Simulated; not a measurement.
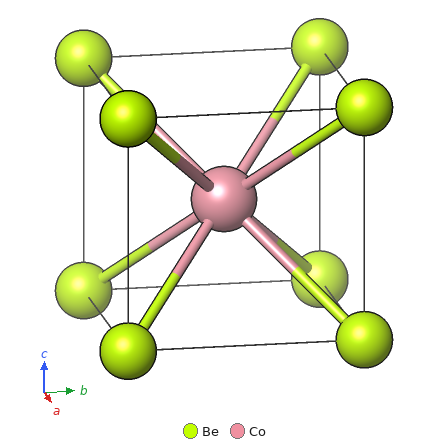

System: BeCo, space group Pm-3m (No. 221). The picture shows the conventional cell.

Structure:
```
Be Co
1.0
     2.60600    0.00000    0.00000
     0.00000    2.60600    0.00000
     0.00000    0.00000    2.60600
Be Co
1 1
Direct
  0.00000 0.00000 0.00000
  0.50000 0.50000 0.50000
```

One of the inputs:
```
crystal:
  lattice:
    - [2.606, 0.0, 0.0]
    - [0.0, 2.606, 0.0]
    - [0.0, 0.0, 2.606]
  atoms:
    - { symbol: Be, position: [0.0, 0.0, 0.0] }
    - { symbol: Co, position: [0.5, 0.5, 0.5] }
basis:
  ecutwfc: 420
kpoints:
  mp_grid: { grid: [16, 16, 16] }
hamiltonian:
  xc: pbe
scf:
  occupations: { method: gaussian, width: 0.1 }
  lower_state_search: "off"
output:
  forces: true
  stress: true
  eigenvalues: true
magnetization:
  spin_polarized: true
  initial_magnetization: 2.0
  spin_locking: { lock_magnetization: hard }
```

Command:
```bash
dft run input.yaml --threads 1 --pin off --max-ram 2560MiB --backend cpu --events-out ev --progress --plain --runs-dir out
```

Computed with an electronic-structure code: fixed-spin-moment curve at fixed atoms: the total collinear moment of the cell is held, energies count from the lowest point of the curve, pressure is positive in compression; plane-wave DFT of a periodic cell. Level: PBE, collinear spin.

cell charge 0 e; exact exchange fraction 0; potentials PAW default; wave cutoff 420 eV; k mesh 16x16x16; occupation rule Gaussian; occupation width 0.1 eV.

Predict the energy above the lowest and pressure against held cell moment. The held cell moment takes the values 0.0, 0.5, 1.0, 1.5, 2.0, 2.5, 3.0, 3.5, 4.0 μB.

The energy above the lowest is 4 meV/atom at held cell moment 0.0 μB and 2816 meV/atom at 4.0 μB; the lowest computed point is at held cell moment 0.5 μB (0 meV/atom). The pressure rises from −3.4 GPa at held cell moment 0.0 μB to 64.3 GPa at 4.0 μB, and changes sign near 0.9 μB.

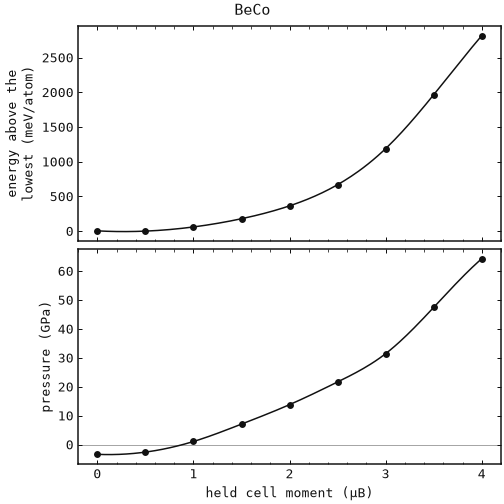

Caveats: one run started without moments.

Cost: 9 timed runs behind this (PBE single point; inputs of 2 atoms) took 4.7 to 8.3 s of wall time each (median 7 s), on one thread of Arm Neoverse V1. The hosts were shared, so the times are rough. The program was a development build.
